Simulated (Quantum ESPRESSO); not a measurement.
# Energy of Zr along an even scaling of the cell

System: Zr (Fm-3m, 1 atom in the cell).
Method: Kohn-Sham DFT of a periodic cell, PBE, SSSP 1.3 efficiency PBE, no spin polarisation (Quantum ESPRESSO 7.5).

The 7 runs differ only in the geometry, by an even scaling of the cell at fixed fractional positions. The structure derives from an entry of the Crystallography Open Database.

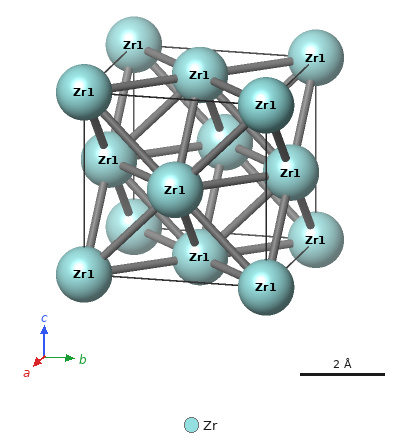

Figure 1. The structure of run 4 (ball-and-stick view of the cell 4 times as large as that of the calculation, set on its symmetry axes, seen slightly off an axis; atoms are numbered from 1 in the order of the input).

**Input of run 4**
```
&CONTROL
  calculation = 'scf'
  prefix = 'pwscf'
  outdir = './tmp'
  pseudo_dir = './pseudo'
  tprnfor = .true.
  tstress = .true.
  disk_io = 'low'
/
&SYSTEM
  ibrav = 0
  nat = 1
  ntyp = 1
  ecutwfc = 55
  ecutrho = 440
  nbnd = 12
  occupations = 'smearing'
  smearing = 'fd'
  degauss = 0.00367493
/
&ELECTRONS
  conv_thr = 2d-10
  electron_maxstep = 120
  mixing_beta = 0.5
/
ATOMIC_SPECIES
Zr    91.2240 Zr_pbe_v1.uspp.F.UPF
CELL_PARAMETERS angstrom
   0.0000000000    2.2550000000    2.2550000000
   2.2550000000    0.0000000000    2.2550000000
   2.2550000000    2.2550000000    0.0000000000
ATOMIC_POSITIONS crystal
Zr     0.0000000000    0.0000000000    0.0000000000
K_POINTS automatic
10 10 10 0 0 0
```

**File pp_density.in of run 4**
```
&INPUTPP
  prefix = 'pwscf'
  outdir = './tmp'
  filplot = 'density.dat'
  plot_num = 0
/
&PLOT
  nfile = 1
  filepp(1) = 'density.dat'
  iflag = 3
  output_format = 6
  fileout = 'density.cube'
/
```

**File pp_potential.in of run 4**
```
&INPUTPP
  prefix = 'pwscf'
  outdir = './tmp'
  filplot = 'potential.dat'
  plot_num = 11
/
&PLOT
  nfile = 1
  filepp(1) = 'potential.dat'
  iflag = 3
  output_format = 6
  fileout = 'potential.cube'
/
```

Command:
```bash
OMP_NUM_THREADS=1 pw.x -in pw.in > pw.out
OMP_NUM_THREADS=1 pp.x -in pp_density.in > pp_density.out
OMP_NUM_THREADS=1 pp.x -in pp_potential.in > pp_potential.out
```

Run 5 has the same physical settings and fractional positions; its lattice vectors (Å) are:
```
   0.000000    2.269934    2.269934
   2.269934    0.000000    2.269934
   2.269934    2.269934    0.000000
```

**Results, with one run withheld**

| run | volume per atom (Å³) | free energy per atom, from the lowest run given (meV) | pressure (GPa) |
| --- | --- | --- | --- |
| 1 | 21.557 | 36.49 | 7.53 |
| 2 | 22.016 | 18.20 | 5.24 |
| 3 | 22.475 | 6.20 | 3.14 |
| 4 | 22.933 | 0.00 | 1.19 |
| 5 | 23.392 | ? | ? |
| 6 | 23.851 | 3.26 | −2.27 |
| 7 | 24.309 | 11.95 | −3.81 |

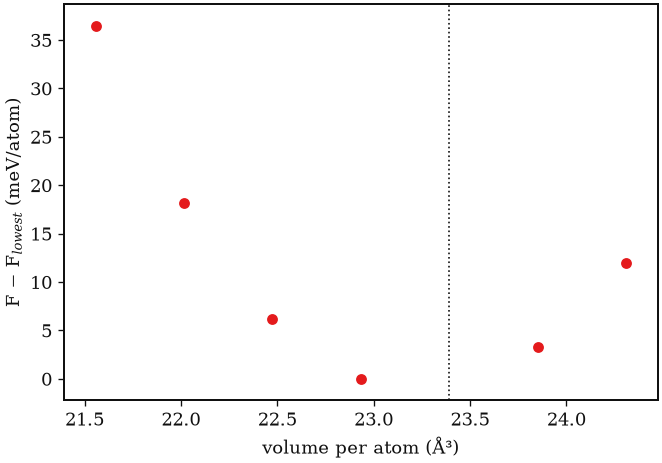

Figure 2. Free energy per atom of the runs given; the dotted line marks run 5.

Fit the runs given and predict run 5.

A cubic polynomial in V^(−2/3) (the Birch–Murnaghan form), fitted to the 6 runs given, misses them by at most 0.01 meV per atom. With x = V^(−2/3) − 0.12429 Å⁻², it reads F = 0.99807 + 2867.8 x + 9.5558e+05 x² − 4.173e+06 x³ (meV per atom). At run 5 it gives −0.85 meV per atom, and the run itself gives −0.85. The slope of the fit gives a pressure −dF/dV of −0.59 GPa there, and the run prints −0.60 GPa. The fit has its minimum at 23.237 Å³ per atom, where V d²F/dV² gives 90 GPa: the bulk modulus at this level, since symmetry fixes the shape and the positions.

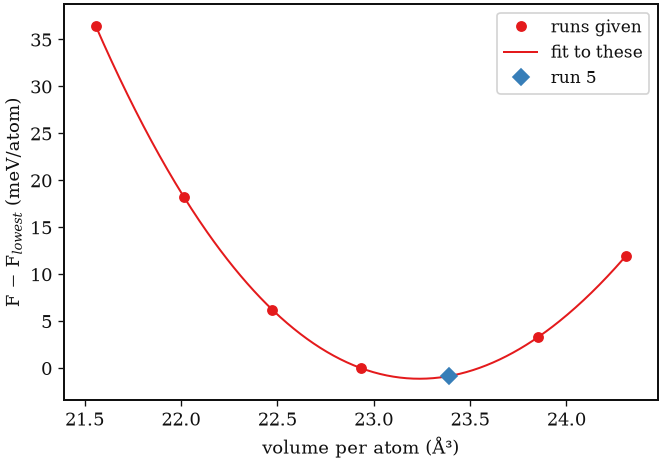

Figure 3. The fit and the withheld run.

**Some lines of the output (run 5)**
```
[...]
     unit-cell volume          =     157.8579 (a.u.)^3
     number of k points=    47  Fermi-Dirac smearing, width (Ry)=  0.0037
     total energy              =     -99.14869851 Ry
     total energy              =     -99.15045260 Ry
     total energy              =     -99.15054629 Ry
     total energy              =     -99.15055000 Ry
     total energy              =     -99.15055033 Ry
     total energy              =     -99.15055034 Ry
     the Fermi energy is    13.9611 ev
!    total energy              =     -99.15055034 Ry
     The total energy is F=E-TS. E is the sum of the following terms:
     Computing stress (Cartesian axis) and pressure
          total   stress  (Ry/bohr**3)                   (kbar)     P=       -6.04
```

Notes on the run: negative rho.

Timing: 7 timed runs behind this (PBE single point) took 7.1 to 11 s of wall time each (median 8.8 s), on one thread of Intel Xeon 6975P-C (Granite Rapids). The hosts were shared with other jobs, which can slow a run.
